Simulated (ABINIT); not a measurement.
# Phonon calculation, with input and output: YbS (part 1 of 3)

The run: phonon calculation of YbS (Fm-3m, 2 atoms in the cell). Method and program: Kohn-Sham DFT of a periodic cell, LDA, JTH PAW LDA v2.0, spin-polarised (ABINIT 10.8.3).

The structure derives from an entry of the Crystallography Open Database.

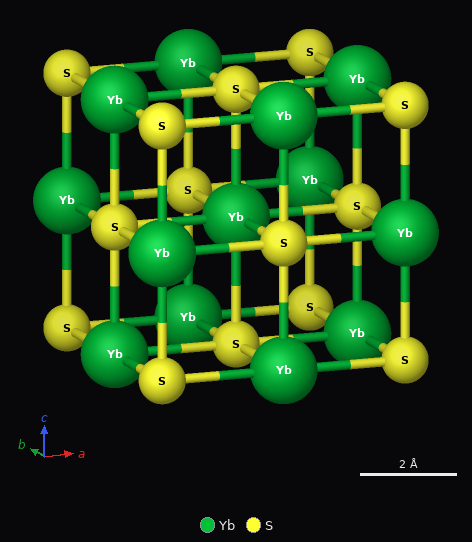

Figure 1. The structure as given in the input (ball-and-stick view of the cell 4 times as large as that of the calculation, set on its symmetry axes, seen slightly off an axis). An atom can appear more than once, as a periodic image.

## Summary

| quantity | value |
| --- | --- |
| outcome | converged |
| space group (tolerance 0.01 Å) | Fm-3m (225) |
| electrons treated | 30 |
| free energy | −7044.2068 eV |
| Fermi energy | 5.862 eV |
| net moment of the cell | 0.00 μB |
| pressure | 0.02 GPa |
| largest force (length of the vector) | under 0.001 eV/Å |
| hardware | 4 threads of Arm Neoverse V2, 24 GiB of memory available, shared host |
| wall time | 1.7 min (CPU time 6.7 min) |
| peak memory | 1.1 GiB |

## Notes

Points of doubt noted for this run: k mesh coarse for metal response. The k-point mesh may be coarse for a cell of this size, so the results may not be converged.

## Input file
```
ndtset 2

pp_dirpath "./"
pseudos "Yb.LDA_PW-JTH.xml, S.LDA_PW-JTH.xml"

acell 7.2628724672 7.2628724672 7.2628724672
rprim
     0.0000000000     0.7071067812     0.7071067812
     0.7071067812     0.0000000000     0.7071067812
     0.7071067812     0.7071067812     0.0000000000
ntypat 2
znucl 70 16
natom 2
typat 1 2
chkprim 0
chksymtnons 0
tolsym 1.0e-6
xred
            1/2            1/2            1/2
            0.0            0.0            0.0

ecut 20.0
pawecutdg 40.0
ecutsm 0.5

ngkpt 4 4 4
nshiftk 4
shiftk
     0.5000000000     0.5000000000     0.5000000000
     0.5000000000     0.0000000000     0.0000000000
     0.0000000000     0.5000000000     0.0000000000
     0.0000000000     0.0000000000     0.5000000000

ixc 7

nband 27
occopt 3
tsmear 0.05 eV

nsppol 2
spinat
     0.0000000000     0.0000000000     1.0000000000
     0.0000000000     0.0000000000     0.0000000000

nstep 80

prteig 0
prtebands 0
prtwf 0
prtden 0
prtpot 0

kptopt1 1
tolvrs1 1.0e-11
prtwf1 1
tolwfr1 1.0e-14
nbdbuf1 4
nline1 6

rfphon2 1
rfatpol2 1 2
rfdir2 1 1 1
getwfk2 1
kptopt2 2
nqpt2 1
qpt2 0.0 0.0 0.0
tolvrs2 1.0e-8
```

## File mrgddb.in
```
merged_DDB
YbS
2
runo_DS1_DDB
runo_DS2_DDB
```

## File anaddb.abi
```
ddb_filepath "merged_DDB"
output_file "anaddb.abo"
outdata_prefix "ana"
asr 1
chneut 0
dipdip 0
dieflag 0
enunit 0
eivec 1
nph1l 1
qph1l 0.0 0.0 0.0 1.0
```

Launch command:
```bash
mpirun --bind-to none -np 4 abinit run.abi > log 2>&1
mrgddb < mrgddb.in > mrgddb.log 2>&1
anaddb anaddb.abi > anaddb.log 2>&1
```

## Log
```
.Version 10.8.3 of ABINIT
 DATASET    1 : space group Fm -3 m (#225); Bravais cF (face-center cubic)
================================================================================
 Values of the parameters that define the memory need for DATASET  1.
     intxc =       0    ionmov =       0      iscf =      17    lmnmax =      32
     lnmax =       8     mgfft =      30  mpssoang =       4    mqgrid =    3001
     natom =       2  nloc_mem =       2    nspden =       2   nspinor =       1
    nsppol =       2      nsym =      48    n1xccc =       1    ntypat =       2
    occopt =       3   xclevel =       1
       mpw =        1173          nfft =       27000          nkpt =          10
Pmy_natom=         1
 PAW method is used; the additional fine FFT grid is defined by:
   mgfftf=        45    nfftf =     91125
================================================================================
================================================================================

 DATASET    2 : space group Fm -3 m (#225); Bravais cF (face-center cubic)
================================================================================
 Values of the parameters that define the memory need for DATASET  2 (RF).
     intxc =       0      iscf =       7    lmnmax =      32     lnmax =       8
     mgfft =      30  mpssoang =       4    mqgrid =    3001     natom =       2
  nloc_mem =       2    nspden =       2   nspinor =       1    nsppol =       2
      nsym =      48    n1xccc =       1    ntypat =       2    occopt =       3
   xclevel =       1
      nfft =       27000          nkpt =         128
Pmy_natom=         1
================================================================================
================================================================================

--------------------------------------------------------------------------------
------------- Echo of variables that govern the present computation ------------
--------------------------------------------------------------------------------
 -outvars: echo values of preprocessed input variables --------
            acell      7.2628724672E+00  7.2628724672E+00  7.2628724672E+00 Bohr
              amu      1.73040000E+02  3.20660000E+01
          chkprim           0
      chksymtnons           0
             ecut      2.00000000E+01 Hartree
           ecutsm      5.00000000E-01 Hartree
           getwfk1          0
           getwfk2          1
             iscf1         17
             iscf2          7
              ixc           7
           jdtset        1    2
                       outvar_i_n : Printing only first  50 k-points.
           kptopt1          1
           kptopt2          2
         kptrlatt        4   -4    4     -4    4    4     -4   -4    4
          kptrlen      4.10850110E+01
            natom           2
            nband1         27
            nband2         27
           nbdbuf1          4
           nbdbuf2          2
           ndtset           2
            ngfft          30      30      30
          ngfftdg          45      45      45
             nkpt1         10
             nkpt2        128
            nline1          6
            nline2          4
             nqpt1          0
             nqpt2          1
           nspden           2
           nsppol           2
            nstep          80
             nsym          48
           ntypat           2
                       prtocc : prtvol=0, do not print more k-points.
                       1.000000  1.000000  1.000000  1.000000  1.000000  1.000000
                       1.000000  1.000000  1.000000  1.000000  1.000000  1.000000
                       1.000000  1.000000  1.000000  0.000000  0.000000  0.000000
                       0.000000  0.000000  0.000000  0.000000  0.000000  0.000000
                       0.000000  0.000000  0.000000
                       1.000000  1.000000  1.000000  1.000000  1.000000  1.000000
                       1.000000  1.000000  1.000000  1.000000  1.000000  1.000000
                       1.000000  1.000000  1.000000  0.000000  0.000000  0.000000
                       0.000000  0.000000  0.000000  0.000000  0.000000  0.000000
                       0.000000  0.000000  0.000000
                       1.000000  1.000000  1.000000  1.000000  1.000000  1.000000
                       1.000000  1.000000  1.000000  1.000000  1.000000  1.000000
                       1.000000  1.000000  1.000000  0.000000  0.000000  0.000000
                       0.000000  0.000000  0.000000  0.000000  0.000000  0.000000
                       0.000000  0.000000  0.000000
                       1.000000  1.000000  1.000000  1.000000  1.000000  1.000000
                       1.000000  1.000000  1.000000  1.000000  1.000000  1.000000
                       1.000000  1.000000  1.000000  0.000000  0.000000  0.000000
                       0.000000  0.000000  0.000000  0.000000  0.000000  0.000000
                       0.000000  0.000000  0.000000
                       1.000000  1.000000  1.000000  1.000000  1.000000  1.000000
                       1.000000  1.000000  1.000000  1.000000  1.000000  1.000000
                       1.000000  1.000000  1.000000  0.000000  0.000000  0.000000
                       0.000000  0.000000  0.000000  0.000000  0.000000  0.000000
                       0.000000  0.000000  0.000000
                       1.000000  1.000000  1.000000  1.000000  1.000000  1.000000
                       1.000000  1.000000  1.000000  1.000000  1.000000  1.000000
                       1.000000  1.000000  1.000000  0.000000  0.000000  0.000000
                       0.000000  0.000000  0.000000  0.000000  0.000000  0.000000
                       0.000000  0.000000  0.000000
                       1.000000  1.000000  1.000000  1.000000  1.000000  1.000000
                       1.000000  1.000000  1.000000  1.000000  1.000000  1.000000
                       1.000000  1.000000  1.000000  0.000000  0.000000  0.000000
                       0.000000  0.000000  0.000000  0.000000  0.000000  0.000000
                       0.000000  0.000000  0.000000
                       1.000000  1.000000  1.000000  1.000000  1.000000  1.000000
                       1.000000  1.000000  1.000000  1.000000  1.000000  1.000000
                       1.000000  1.000000  1.000000  0.000000  0.000000  0.000000
                       0.000000  0.000000  0.000000  0.000000  0.000000  0.000000
                       0.000000  0.000000  0.000000
                       1.000000  1.000000  1.000000  1.000000  1.000000  1.000000
                       1.000000  1.000000  1.000000  1.000000  1.000000  1.000000
                       1.000000  1.000000  1.000000  0.000000  0.000000  0.000000
                       0.000000  0.000000  0.000000  0.000000  0.000000  0.000000
                       0.000000  0.000000  0.000000
                       1.000000  1.000000  1.000000  1.000000  1.000000  1.000000
                       1.000000  1.000000  1.000000  1.000000  1.000000  1.000000
                       1.000000  1.000000  1.000000  0.000000  0.000000  0.000000
                       0.000000  0.000000  0.000000  0.000000  0.000000  0.000000
                       0.000000  0.000000  0.000000
                       1.000000  1.000000  1.000000  1.000000  1.000000  1.000000
                       1.000000  1.000000  1.000000  1.000000  1.000000  1.000000
                       1.000000  1.000000  1.000000  0.000000  0.000000  0.000000
                       0.000000  0.000000  0.000000  0.000000  0.000000  0.000000
                       0.000000  0.000000  0.000000
                       1.000000  1.000000  1.000000  1.000000  1.000000  1.000000
                       1.000000  1.000000  1.000000  1.000000  1.000000  1.000000
                       1.000000  1.000000  1.000000  0.000000  0.000000  0.000000
                       0.000000  0.000000  0.000000  0.000000  0.000000  0.000000
                       0.000000  0.000000  0.000000
                       1.000000  1.000000  1.000000  1.000000  1.000000  1.000000
                       1.000000  1.000000  1.000000  1.000000  1.000000  1.000000
                       1.000000  1.000000  1.000000  0.000000  0.000000  0.000000
                       0.000000  0.000000  0.000000  0.000000  0.000000  0.000000
                       0.000000  0.000000  0.000000
                       1.000000  1.000000  1.000000  1.000000  1.000000  1.000000
                       1.000000  1.000000  1.000000  1.000000  1.000000  1.000000
                       1.000000  1.000000  1.000000  0.000000  0.000000  0.000000
                       0.000000  0.000000  0.000000  0.000000  0.000000  0.000000
                       0.000000  0.000000  0.000000
                       1.000000  1.000000  1.000000  1.000000  1.000000  1.000000
                       1.000000  1.000000  1.000000  1.000000  1.000000  1.000000
                       1.000000  1.000000  1.000000  0.000000  0.000000  0.000000
                       0.000000  0.000000  0.000000  0.000000  0.000000  0.000000
                       0.000000  0.000000  0.000000
                       1.000000  1.000000  1.000000  1.000000  1.000000  1.000000
                       1.000000  1.000000  1.000000  1.000000  1.000000  1.000000
                       1.000000  1.000000  1.000000  0.000000  0.000000  0.000000
                       0.000000  0.000000  0.000000  0.000000  0.000000  0.000000
                       0.000000  0.000000  0.000000
                       1.000000  1.000000  1.000000  1.000000  1.000000  1.000000
                       1.000000  1.000000  1.000000  1.000000  1.000000  1.000000
                       1.000000  1.000000  1.000000  0.000000  0.000000  0.000000
                       0.000000  0.000000  0.000000  0.000000  0.000000  0.000000
                       0.000000  0.000000  0.000000
                       1.000000  1.000000  1.000000  1.000000  1.000000  1.000000
                       1.000000  1.000000  1.000000  1.000000  1.000000  1.000000
                       1.000000  1.000000  1.000000  0.000000  0.000000  0.000000
                       0.000000  0.000000  0.000000  0.000000  0.000000  0.000000
                       0.000000  0.000000  0.000000
                       1.000000  1.000000  1.000000  1.000000  1.000000  1.000000
                       1.000000  1.000000  1.000000  1.000000  1.000000  1.000000
                       1.000000  1.000000  1.000000  0.000000  0.000000  0.000000
                       0.000000  0.000000  0.000000  0.000000  0.000000  0.000000
                       0.000000  0.000000  0.000000
                       1.000000  1.000000  1.000000  1.000000  1.000000  1.000000
                       1.000000  1.000000  1.000000  1.000000  1.000000  1.000000
                       1.000000  1.000000  1.000000  0.000000  0.000000  0.000000
                       0.000000  0.000000  0.000000  0.000000  0.000000  0.000000
                       0.000000  0.000000  0.000000
                       1.000000  1.000000  1.000000  1.000000  1.000000  1.000000
                       1.000000  1.000000  1.000000  1.000000  1.000000  1.000000
                       1.000000  1.000000  1.000000  0.000000  0.000000  0.000000
                       0.000000  0.000000  0.000000  0.000000  0.000000  0.000000
                       0.000000  0.000000  0.000000
                       1.000000  1.000000  1.000000  1.000000  1.000000  1.000000
                       1.000000  1.000000  1.000000  1.000000  1.000000  1.000000
                       1.000000  1.000000  1.000000  0.000000  0.000000  0.000000
                       0.000000  0.000000  0.000000  0.000000  0.000000  0.000000
                       0.000000  0.000000  0.000000
                       1.000000  1.000000  1.000000  1.000000  1.000000  1.000000
                       1.000000  1.000000  1.000000  1.000000  1.000000  1.000000
                       1.000000  1.000000  1.000000  0.000000  0.000000  0.000000
                       0.000000  0.000000  0.000000  0.000000  0.000000  0.000000
                       0.000000  0.000000  0.000000
                       1.000000  1.000000  1.000000  1.000000  1.000000  1.000000
                       1.000000  1.000000  1.000000  1.000000  1.000000  1.000000
                       1.000000  1.000000  1.000000  0.000000  0.000000  0.000000
                       0.000000  0.000000  0.000000  0.000000  0.000000  0.000000
                       0.000000  0.000000  0.000000
                       1.000000  1.000000  1.000000  1.000000  1.000000  1.000000
                       1.000000  1.000000  1.000000  1.000000  1.000000  1.000000
                       1.000000  1.000000  1.000000  0.000000  0.000000  0.000000
                       0.000000  0.000000  0.000000  0.000000  0.000000  0.000000
                       0.000000  0.000000  0.000000
                       1.000000  1.000000  1.000000  1.000000  1.000000  1.000000
                       1.000000  1.000000  1.000000  1.000000  1.000000  1.000000
                       1.000000  1.000000  1.000000  0.000000  0.000000  0.000000
                       0.000000  0.000000  0.000000  0.000000  0.000000  0.000000
                       0.000000  0.000000  0.000000
                       1.000000  1.000000  1.000000  1.000000  1.000000  1.000000
                       1.000000  1.000000  1.000000  1.000000  1.000000  1.000000
                       1.000000  1.000000  1.000000  0.000000  0.000000  0.000000
                       0.000000  0.000000  0.000000  0.000000  0.000000  0.000000
                       0.000000  0.000000  0.000000
                       1.000000  1.000000  1.000000  1.000000  1.000000  1.000000
                       1.000000  1.000000  1.000000  1.000000  1.000000  1.000000
                       1.000000  1.000000  1.000000  0.000000  0.000000  0.000000
                       0.000000  0.000000  0.000000  0.000000  0.000000  0.000000
                       0.000000  0.000000  0.000000
                       1.000000  1.000000  1.000000  1.000000  1.000000  1.000000
                       1.000000  1.000000  1.000000  1.000000  1.000000  1.000000
                       1.000000  1.000000  1.000000  0.000000  0.000000  0.000000
                       0.000000  0.000000  0.000000  0.000000  0.000000  0.000000
                       0.000000  0.000000  0.000000
                       1.000000  1.000000  1.000000  1.000000  1.000000  1.000000
                       1.000000  1.000000  1.000000  1.000000  1.000000  1.000000
                       1.000000  1.000000  1.000000  0.000000  0.000000  0.000000
                       0.000000  0.000000  0.000000  0.000000  0.000000  0.000000
                       0.000000  0.000000  0.000000
                       1.000000  1.000000  1.000000  1.000000  1.000000  1.000000
                       1.000000  1.000000  1.000000  1.000000  1.000000  1.000000
                       1.000000  1.000000  1.000000  0.000000  0.000000  0.000000
                       0.000000  0.000000  0.000000  0.000000  0.000000  0.000000
                       0.000000  0.000000  0.000000
                       1.000000  1.000000  1.000000  1.000000  1.000000  1.000000
                       1.000000  1.000000  1.000000  1.000000  1.000000  1.000000
                       1.000000  1.000000  1.000000  0.000000  0.000000  0.000000
                       0.000000  0.000000  0.000000  0.000000  0.000000  0.000000
                       0.000000  0.000000  0.000000
                       1.000000  1.000000  1.000000  1.000000  1.000000  1.000000
                       1.000000  1.000000  1.000000  1.000000  1.000000  1.000000
                       1.000000  1.000000  1.000000  0.000000  0.000000  0.000000
                       0.000000  0.000000  0.000000  0.000000  0.000000  0.000000
                       0.000000  0.000000  0.000000
                       1.000000  1.000000  1.000000  1.000000  1.000000  1.000000
                       1.000000  1.000000  1.000000  1.000000  1.000000  1.000000
                       1.000000  1.000000  1.000000  0.000000  0.000000  0.000000
                       0.000000  0.000000  0.000000  0.000000  0.000000  0.000000
                       0.000000  0.000000  0.000000
                       1.000000  1.000000  1.000000  1.000000  1.000000  1.000000
                       1.000000  1.000000  1.000000  1.000000  1.000000  1.000000
                       1.000000  1.000000  1.000000  0.000000  0.000000  0.000000
                       0.000000  0.000000  0.000000  0.000000  0.000000  0.000000
                       0.000000  0.000000  0.000000
                       1.000000  1.000000  1.000000  1.000000  1.000000  1.000000
```
